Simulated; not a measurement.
The input:

```
crystal:
  lattice:
    - [2.8167773751, 1.6262671756, 8.6985777213]
    - [-2.8167773751, 1.6262671756, 8.6985777213]
    - [0.0, -3.2525343516, 8.6985777212]
  atoms:
    - { symbol: K, position: [0.384625817, 0.384625817, 0.384625817] }
    - { symbol: K, position: [0.615374183, 0.615374183, 0.615374183] }
    - { symbol: K, position: [0.2083968484, 0.2083968484, 0.2083968484] }
    - { symbol: K, position: [0.7916031516, 0.7916031516, 0.7916031516] }
    - { symbol: Zn, position: [0.0, 0.0, 0.0] }
    - { symbol: P, position: [0.0840975173, 0.0840975173, 0.0840975173] }
    - { symbol: P, position: [0.9159024827, 0.9159024827, 0.9159024827] }
kpoints:
  mp_grid: { grid: [6, 6, 6] }
  band_path:
    path:
      - [[0.0, 0.0, 0.0], [0.5, 0.5, 0.5], [0.8100311809885, 0.1899688190115, 0.5]]
      - [[0.5, -0.1899688190115, 0.1899688190115], [0.5, 3.1497256181e-16, 9.030358340213e-17], [0.0, 0.0, 0.0], [0.3449844095058, -0.3449844095058, 4.844844011739e-18]]
      - [[0.6550155904942, 5.793148088112e-17, 0.3449844095058], [0.5, -1.427639632686e-16, 0.5], [0.0, 0.0, 0.0]]
    npoints: 10
hamiltonian:
  xc: pbe
scf:
  occupations: { method: fermi_dirac, width: 0.02 }
  n_extra_bands: 5
output:
  forces: true
  stress: true
  eigenvalues: true
```

System: K4ZnP2, space group R-3m, 7 atoms in the primitive cell, relaxed with r2SCAN.

Computed with an electronic-structure code: PBE, built-in PAW set, no spin polarisation, no spin-orbit coupling, 6×6×6 k mesh, 420 eV cutoff.

What does the calculation give for the electronic structure?

There is a gap; over the k points computed it is 1.00 eV (indirect; the smallest direct gap on the k mesh is 1.07 eV). Within the window shown, the tallest peak of the filled states lies 6.4 eV under the valence-band top, at about 15 states per eV and cell.

LDA, GGA and most meta-GGA functionals understate gaps.

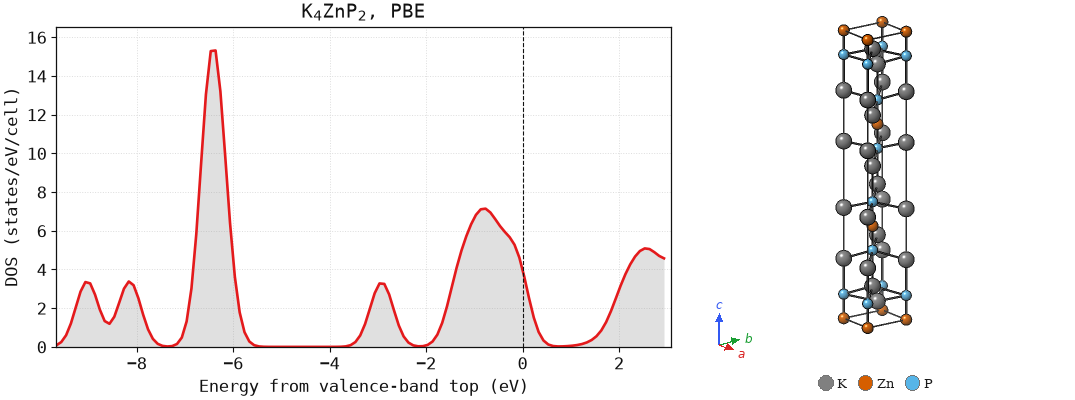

Density of states, beside the structure. Energies are counted from the top of the valence band. The DOS curve is built from the levels of the k mesh with Gaussians 0.55 eV wide, which also blur the band edges; ripples of that width can come from the mesh.

Timing: the PBE band structure behind this (7 atoms in its input) took 9.3 s of wall time on 2 threads of AMD EPYC 7R13 (Zen 3). Launch command: `dft run input.yaml --threads 2 --pin off --max-ram 20275MiB --backend cpu --events-out ev --progress --plain --runs-dir out`. The host was shared, and the program was a development build.
